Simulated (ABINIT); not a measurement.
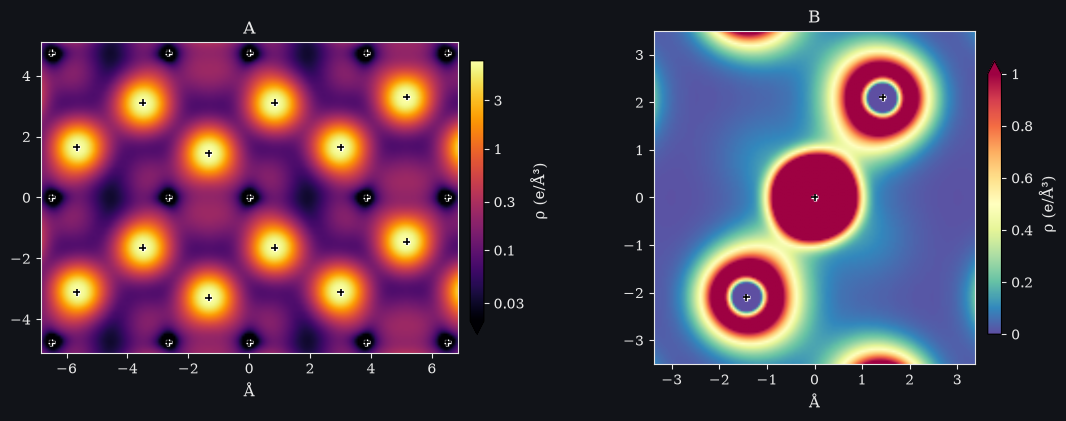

The valence pseudo-density of 2 systems, each on a plane through atoms (crosses mark nuclei in the plane).

Level of theory: Kohn-Sham DFT of a periodic cell, PW91, JTH PAW PBE v2.0 in ABINIT 10.8.3.

System 1: Al$_{2}$O$_{3}$, the (11̄0) plane of the conventional cell. Space group R-3c; computed pressure about 6 GPa in this cell.

System 2: HfS$_{2}$, the (110) plane of the conventional cell. Space group P-3m1; a structure from a database of computed crystals, not necessarily the ambient phase.

```cif
data_structure
_symmetry_space_group_name_H-M 'P 1'
_symmetry_Int_Tables_number 1
_cell_length_a 3.6397
_cell_length_b 3.6397
_cell_length_c 6.0556
_cell_angle_alpha 90.000
_cell_angle_beta 90.000
_cell_angle_gamma 120.000
_cell_volume 69.47
loop_
_atom_site_label
_atom_site_type_symbol
_atom_site_fract_x
_atom_site_fract_y
_atom_site_fract_z
_atom_site_occupancy
Hf1 Hf 0.00000 0.00000 0.00000 1
S1 S 0.33333 0.66667 0.23605 1
S2 S 0.66667 0.33333 0.76395 1
```

> Match each panel to its system.

Panel A is system 1, Al$_{2}$O$_{3}$: the plane holds Al and O. Al–O (1.85 Å): the density is about 0.64 e/Å³ at the midpoint. Panel B is system 2, HfS$_{2}$: the plane holds Hf and S. Hf–S (2.54 Å): ρ at the midpoint is about 0.45 e/Å³.

Wall-clock times: PW91 single point (3 atoms), 61 s on one thread of Arm Neoverse V2; PW91 band structure (10 atoms), 3 min on one thread of Intel Xeon 6975P-C (Granite Rapids). Launch command: `abinit run.abi > log 2>&1`. The times give a sense of scale, and aren't a controlled comparison. The hosts were shared with other jobs.
